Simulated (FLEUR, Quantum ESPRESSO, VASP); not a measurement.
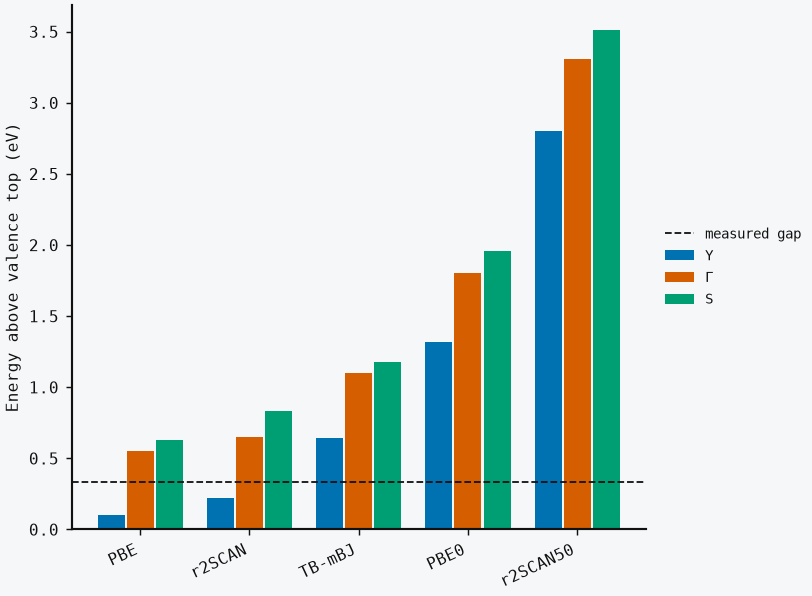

Lowest conduction level at each named k point, counted from the valence-band top at Y, by several methods on one cell of P, space group Cmce, 4 atoms in the primitive cell; a = 5.71 Å, b = 5.71 Å, c = 4.54 Å, α = 90.00°, β = 90.00°, γ = 146.44°. All runs are without spin-orbit coupling and carry no moments. In reduced coordinates of the cell that was run, Y is (−0.5, 0.5, 0) and S is (0, 0.5, 0). The dashed line is the measured gap, 0.33 eV at 300 K (doi:10.1038/s41467-022-30341-4).

### How far does each method lie from the measured gap?

The misses are −0.23 eV for PBE, −0.11 eV for r2SCAN, +0.31 eV for TB-mBJ, +0.99 eV for PBE0 and +2.47 eV for r2SCAN50. The measured value also holds zero-point and thermal shifts, which these runs lack.

### How do the methods rank at Y?

From low to high: PBE 0.10, r2SCAN 0.22, TB-mBJ 0.64, PBE0 1.32, r2SCAN50 2.80 eV.

### Do the methods agree on which of these conduction levels is lowest?

Yes: all put it at Y.

| method | program | Y (eV) | Γ (eV) | S (eV) |
| --- | --- | --- | --- | --- |
| PBE | FLEUR | 0.10 | 0.55 | 0.63 |
| r2SCAN | FLEUR | 0.22 | 0.65 | 0.83 |
| TB-mBJ | VASP | 0.64 | 1.10 | 1.18 |
| PBE0 | Quantum ESPRESSO | 1.32 | 1.80 | 1.96 |
| r2SCAN50 | VASP | 2.80 | 3.31 | 3.51 |

Settings. PBE: all-electron, 8×8×6 k mesh, Fermi-Dirac smearing of 0.05 eV (FLEUR MaX-R8.1 (later development tree)). r2SCAN: all-electron, 8×8×6 k mesh, Fermi-Dirac smearing of 0.05 eV (FLEUR MaX-R8.1 (later development tree)). TB-mBJ: VASP PAW PBE potentials, release 64 (P), 8×8×6 k mesh, 520 eV cutoff, Gaussian smearing of 0.02 eV (VASP). PBE0: SG15 PBE 1.2, 6×6×4 k mesh, 599 eV cutoff, Fermi-Dirac smearing of 0.05 eV (Quantum ESPRESSO 7.5). r2SCAN50: VASP PAW PBE potentials, release 64 (P), 4×4×3 k mesh, 520 eV cutoff, Fermi-Dirac smearing of 0.05 eV (VASP 6.6.1).

These are five of the 17 methods that were run on this cell. The runs come from different programs and meshes, which adds differences of its own. LDA, GGA and most meta-GGA functionals understate gaps. TB-mBJ and r2SCAN50: the PAW data sets were made with another functional. r2SCAN: the meta-GGA is that of a development version, with a GGA for the radial functions and cores and without core tails. TB-mBJ: this is a model potential built to give gaps, with no total energy. PBE0: the potentials were made for another functional. PBE0: the k mesh is thin for exact exchange. r2SCAN50: the k mesh is coarse, so the values aren't converged, least of all with exact exchange.

Wall-clock times with 4 atoms in the input: PBE0 single point in Quantum ESPRESSO, 81 min on 4 MPI ranks. The times give a sense of scale. The hosts were shared, so the times are rough.
